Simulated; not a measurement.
# What a change does: single-point calculation on Ta

System: Ta (Imm2, 8 atoms in the cell).
Method of run A: DFT PBEsol, scalar-relativistic, plane waves, PAW, no spin polarisation.

The structure derives from an entry of the Crystallography Open Database. Text and figures count atoms from 1; the logs count them from 0 in places.

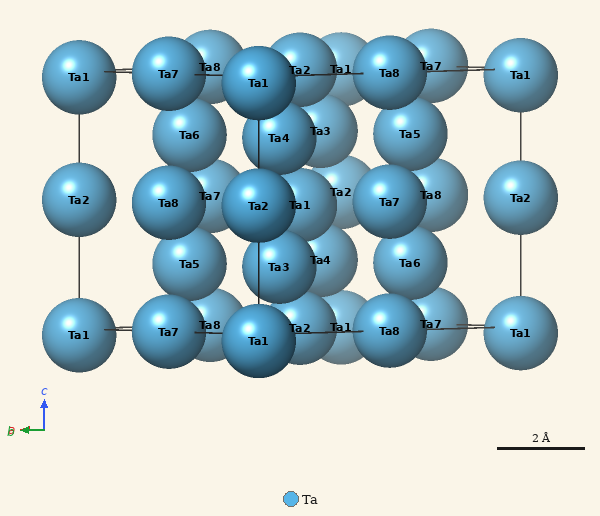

Figure 1. The structure as given in the input (spheres-only view of the cell 2 times as large as that of the calculation, set on its symmetry axes, seen at an oblique angle; atoms are numbered from 1 in the order of the input). An atom can appear more than once, as a periodic image.

**Input, run A**
```yaml
crystal:
  lattice:
    - [0.0, 4.22, 4.22]
    - [4.22, 0.0, 4.22]
    - [4.22, 4.22, 0.0]
  atoms:
    - { symbol: Ta, position: [0.0, 0.0, -0.0251341273] }
    - { symbol: Ta, position: [0.0, 0.0, 0.5] }
    - { symbol: Ta, position: [0.0, 0.5, 0.0] }
    - { symbol: Ta, position: [0.0, 0.5, 0.5] }
    - { symbol: Ta, position: [0.5, 0.0, 0.0] }
    - { symbol: Ta, position: [0.5, 0.0, 0.5] }
    - { symbol: Ta, position: [0.5, 0.5, 0.0] }
    - { symbol: Ta, position: [0.5, 0.5, 0.5] }
basis:
  ecutwfc: 420
kpoints:
  mp_grid: { grid: [10, 10, 10] }
hamiltonian:
  xc: pbesol
scf:
  occupations: { method: gaussian, width: 0.15 }
output:
  forces: true
  stress: true
  eigenvalues: true
  write_density: true
  write_potential: true
  elf: true
  volumetric_format: npy
```

Command:
```bash
dft run input.yaml --threads 2 --pin off --max-ram 5120MiB --backend cpu --events-out ev --progress --plain --runs-dir out
```

Hardware: 2 threads of Intel Xeon @ 2.50GHz (Skylake/Cascade Lake), 189 GiB of memory available, shared host.

**Output, shortened to warnings, some set-up lines, iterations and results (run A)**
```
Basis set: ecut = 420 eV, 2891 PW (Γ), exchange–correlation on 80×80×80 points (8 copies of the dense FFT grid, shifted against one another)
Symmetry: 4 space group operations
k-points: 171 of 1000 (time reversal used)
Initial density: superposition of atomic densities (neutral atoms: chi_scale 0, normalization atom), corrected by the library's trained network
[...]
SCF iter   1: F=—  HF=-78449.754204 eV  |F-HF|=—  |Δ(HF+E_count)|=         —  Δρ=2.97e-3  dr2=9.05e-3  ethr=1.77e-3  ⟨swp⟩=5.4  Hψ=41509  notcnv=0
SCF iter   2: F=—  HF=-78449.752648 eV  |F-HF|=—  |Δ(HF+E_count)|=   1.56e-3  Δρ=1.77e-3  dr2=3.62e-3  ethr=8.70e-6  ⟨swp⟩=2.0  Hψ=20008  notcnv=0
SCF iter   3: F=—  HF=-78449.752476 eV  |F-HF|=—  |Δ(HF+E_count)|=   1.73e-4  Δρ=2.02e-4  dr2=9.56e-5  ethr=3.48e-6  ⟨swp⟩=2.0  Hψ=13874  notcnv=0
SCF iter   4: F=—  HF=-78449.752460 eV  |F-HF|=—  |Δ(HF+E_count)|=   1.60e-5  Δρ=9.54e-5  dr2=8.35e-6  ethr=9.19e-8  ⟨swp⟩=2.0  Hψ=13394  notcnv=0
SCF iter   5: F=—  HF=-78449.752460 eV  |F-HF|=—  |Δ(HF+E_count)|=   9.79e-8  Δρ=2.25e-5  dr2=1.10e-6  ethr=8.03e-9  ⟨swp⟩=2.0  Hψ=13867  notcnv=0
SCF iter   6: F=-78449.752459 eV  HF=-78449.752459 eV  |F-HF|=5.36e-8  |Δ(HF+E_count)|=   1.64e-7  Δρ=5.06e-6  dr2=7.06e-8  ethr=9.62e-11  ⟨swp⟩=12.4  Hψ=72590  notcnv=0
SCF 1 converged in 6 iterations: F = -78449.752459 eV  dr2 = 7.06e-8
SCF converged after 6 iterations
Free energy (F): -78449.752459 eV
Harris-Foulkes:  -78449.752459 eV  (|F-HF|=5.36e-8)
Internal energy: -78449.643602 eV  (E = F + TS)
E sigma→0 (E₀):  -78449.698031 eV
Entropy (-TS):   -0.108858 eV (-13.607 meV/atom)
Fermi energy:    17.961031 eV
--- Per-component energies (eV) ---
  E_band       = -936.054960
  E_kinetic    = 2917.424434
  E_local      = -4602.413225  (includes V_loc(G=0)·N_el)
  E_nonlocal   = 134.923325
  E_hartree    = 1577.779956
  E_xc         = -1731.127951
  E_vxc        = -1624.211538  (∫ρ·V_xc dr)
  E_paw        = -66177.505257  (= ΣΔE_a)
  E_vpaw       = -917.334901  (= ΣTr[D̂ρ^β])
  E_aug_tail   = 0.001232  (compensation charges beyond the density's cutoff)
  E_ewald      = -10570.435286
  E_core_change = 1.709172  (= ΣΔE_core)
  E_smearing   = -0.108858  (= −TS)
  E_closure    = -0.000000  (closes the sum)
  Σ components = -78449.752459   (vs F -78449.752459, Δ=0.00e0)
--- Forces (eV/Å), atoms counted from 1 ---
  atom   1  Ta     0.78803239     0.78803239     0.00000000
  atom   2  Ta    -0.55481944    -0.55481944     0.00000000
  atom   3  Ta    -0.16898418    -0.02547597    -0.35413160
  atom   4  Ta    -0.02547597    -0.16898418     0.35413160
  atom   5  Ta    -0.02547597    -0.16898418    -0.35413160
  atom   6  Ta    -0.16898418    -0.02547597     0.35413160
  atom   7  Ta     0.18671245     0.18671245     0.00000000
  atom   8  Ta    -0.03099827    -0.03099827     0.00000000
  max |Σ_I F_I| component: 6.82e-6 eV/Å
--- Stress (GPa, compression-positive) ---
       -5.630625      -0.002991      -0.000000
       -0.002991      -5.630625       0.000000
        0.000000       0.000000      -5.570411
  P = ⅓ Tr σ = -5.6106 GPa (-56.106 kbar)
```

The input of run B differs as follows (lines with − go, lines with + come):
```diff
-    - { symbol: Ta, position: [0.0, 0.0, -0.0251341273] }
+    - { symbol: Ta, position: [0.0, 0.0, -0.0335121697] }
```

How does run B compare with run A?

With the same functional and potentials, run B lies 8.1 meV per atom higher. The pressure goes from −5.61 to −5.37 GPa. The largest force goes from 1.114 to 1.476 eV/Å. The SCF takes 7 iterations against 6.

**Output, shortened to warnings, some set-up lines, iterations and results (run B)**
```
Basis set: ecut = 420 eV, 2891 PW (Γ), exchange–correlation on 80×80×80 points (8 copies of the dense FFT grid, shifted against one another)
Symmetry: 4 space group operations
k-points: 171 of 1000 (time reversal used)
Initial density: superposition of atomic densities (neutral atoms: chi_scale 0, normalization atom), corrected by the library's trained network
[...]
SCF iter   1: F=—  HF=-78449.690310 eV  |F-HF|=—  |Δ(HF+E_count)|=         —  Δρ=3.16e-3  dr2=1.23e-2  ethr=1.77e-3  ⟨swp⟩=5.4  Hψ=41799  notcnv=0
SCF iter   2: F=—  HF=-78449.688190 eV  |F-HF|=—  |Δ(HF+E_count)|=   2.12e-3  Δρ=1.88e-3  dr2=4.94e-3  ethr=1.18e-5  ⟨swp⟩=2.0  Hψ=18250  notcnv=0
SCF iter   3: F=—  HF=-78449.687682 eV  |F-HF|=—  |Δ(HF+E_count)|=   5.08e-4  Δρ=2.43e-4  dr2=1.71e-4  ethr=4.75e-6  ⟨swp⟩=2.0  Hψ=13897  notcnv=0
SCF iter   4: F=—  HF=-78449.687663 eV  |F-HF|=—  |Δ(HF+E_count)|=   1.96e-5  Δρ=1.12e-4  dr2=1.04e-5  ethr=1.65e-7  ⟨swp⟩=2.0  Hψ=13334  notcnv=0
SCF iter   5: F=—  HF=-78449.687657 eV  |F-HF|=—  |Δ(HF+E_count)|=   5.44e-6  Δρ=2.35e-5  dr2=1.10e-6  ethr=9.99e-9  ⟨swp⟩=2.0  Hψ=13921  notcnv=0
SCF iter   6: F=—  HF=-78449.687657 eV  |F-HF|=—  |Δ(HF+E_count)|=   1.69e-7  Δρ=6.11e-6  dr2=1.13e-7  ethr=1.06e-9  ⟨swp⟩=2.0  Hψ=13574  notcnv=0
SCF iter   7: F=-78449.687657 eV  HF=-78449.687657 eV  |F-HF|=2.49e-8  |Δ(HF+E_count)|=   1.24e-8  Δρ=2.73e-6  dr2=2.86e-8  ethr=9.62e-11  ⟨swp⟩=13.4  Hψ=67248  notcnv=0
SCF 1 converged in 7 iterations: F = -78449.687657 eV  dr2 = 2.86e-8
SCF converged after 7 iterations
Free energy (F): -78449.687657 eV
Harris-Foulkes:  -78449.687657 eV  (|F-HF|=2.49e-8)
Internal energy: -78449.577683 eV  (E = F + TS)
E sigma→0 (E₀):  -78449.632670 eV
Entropy (-TS):   -0.109974 eV (-13.747 meV/atom)
Fermi energy:    17.962471 eV
--- Per-component energies (eV) ---
  E_band       = -936.084332
  E_kinetic    = 2917.788362
  E_local      = -4611.029932  (includes V_loc(G=0)·N_el)
  E_nonlocal   = 135.159016
  E_hartree    = 1581.878968
  E_xc         = -1731.209834
  E_vxc        = -1624.319821  (∫ρ·V_xc dr)
  E_paw        = -66177.597223  (= ΣΔE_a)
  E_vpaw       = -917.439860  (= ΣTr[D̂ρ^β])
  E_aug_tail   = 0.001225  (compensation charges beyond the density's cutoff)
  E_ewald      = -10566.277436
  E_core_change = 1.709172  (= ΣΔE_core)
  E_smearing   = -0.109974  (= −TS)
  E_closure    = 0.000000  (closes the sum)
  Σ components = -78449.687657   (vs F -78449.687657, Δ=0.00e0)
--- Forces (eV/Å), atoms counted from 1 ---
  atom   1  Ta     1.04379089     1.04379089     0.00000000
  atom   2  Ta    -0.75803193    -0.75803193     0.00000000
  atom   3  Ta    -0.22193794    -0.02299323    -0.45924901
  atom   4  Ta    -0.02299323    -0.22193794     0.45924901
  atom   5  Ta    -0.02299323    -0.22193794    -0.45924901
  atom   6  Ta    -0.22193794    -0.02299323     0.45924901
  atom   7  Ta     0.24110513     0.24110513     0.00000000
  atom   8  Ta    -0.03700783    -0.03700783     0.00000000
  max |Σ_I F_I| component: 6.09e-6 eV/Å
--- Stress (GPa, compression-positive) ---
       -5.409155      -0.014584       0.000000
       -0.014584      -5.409155       0.000000
       -0.000000       0.000000      -5.290151
  P = ⅓ Tr σ = -5.3695 GPa (-53.695 kbar)
```

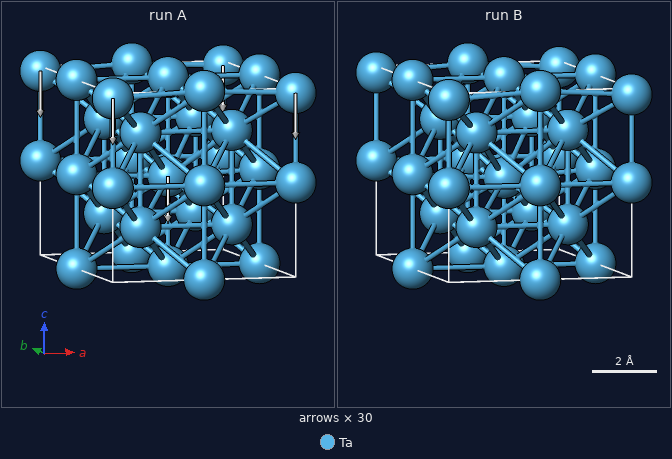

Figure 2. The two input geometries at one scale (ball-and-stick view of the cell 2 times as large as that of the calculation, set on its symmetry axes, seen slightly off an axis). The white arrows on the first give the shifts of the atoms relative to the cell, magnified 30 times. The atom that moves furthest is a Ta atom (0.050 Å). The lattice vectors keep their values. Among the contacts that change: Ta–Ta 2.834 → 2.784 Å, Ta–Ta 3.134 → 3.184 Å, Ta–Ta 3.062 → 3.089 Å, Ta–Ta 2.912 → 2.889 Å.

**The two runs side by side**

| quantity | run A | run B |
| --- | --- | --- |
| outcome | converged | converged |
| free energy per atom (eV) | −9806.2191 | −9806.2110 |
| energy per atom, smearing taken to zero (eV) | −9806.2123 | −9806.2041 |
| gap on the mesh (eV) | 0.00 | 0.00 |
| pressure (GPa) | −5.61 | −5.37 |
| largest force (eV/Å) | 1.114 | 1.476 |
| SCF iterations | 6 | 7 |
| irreducible k-points | 171 | 171 |
| plane waves at Γ | 2891 | 2891 |
| wall time (shared host) | 2.2 min | 2.2 min |

For both runs: Spin–orbit coupling is left out, which matters for Ta. For run A: The cell is under a tension of 5.6 GPa at this level, so it is not at its equilibrium volume. For run B: The cell is under a tension of 5.4 GPa at this level, so it is not at its equilibrium volume.
